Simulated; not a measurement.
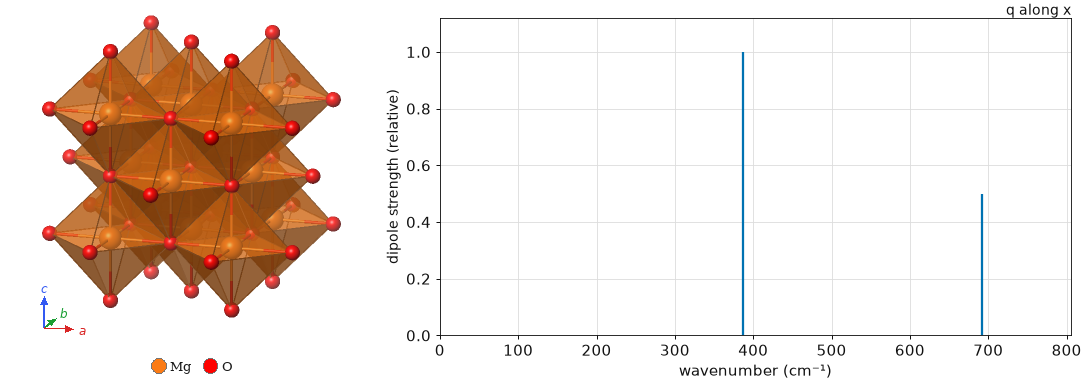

The figure shows the polar optical modes, transverse and longitudinal, approaching the zone centre along x for MgO, space group Fm-3m (No. 225). The spectrum is scaled to its strongest line. The conventional cell is drawn beside the plot.

The given structure:
```
CELL_PARAMETERS angstrom
0.00000 2.10710 2.10710
2.10710 0.00000 2.10710
2.10710 2.10710 0.00000
ATOMIC_POSITIONS crystal
Mg 0.00000 0.00000 0.00000
O 0.50000 0.50000 0.50000
```

Calculation: optical phonons of an insulator on the approach to the zone centre along x, y and z with the field of polar modes, imaginary frequencies are negative; plane waves with PAW datasets. Level: PBEsol, no spin polarisation.

- wave cutoff: 420 eV
- k mesh: 10×10×10
- occupations: fixed
- pressure: 0 GPa

**Which of the stronger lines are transverse and which longitudinal?**

The transverse (TO, twofold) lines lie at 387.5 and the longitudinal (LO) ones at 692.5 cm⁻¹, the same along x, y and z by the cubic symmetry.

Time and hardware: the PBEsol phonon run behind this took 9.9 s on one thread of Arm Neoverse V1, with a peak memory of 0.35 GiB. Launch command: `dft run input.yaml --threads 1 --pin off --max-ram 4096MiB --backend cpu --events-out ev --progress --plain --runs-dir out`. The host was shared with other jobs. The program was a development build.
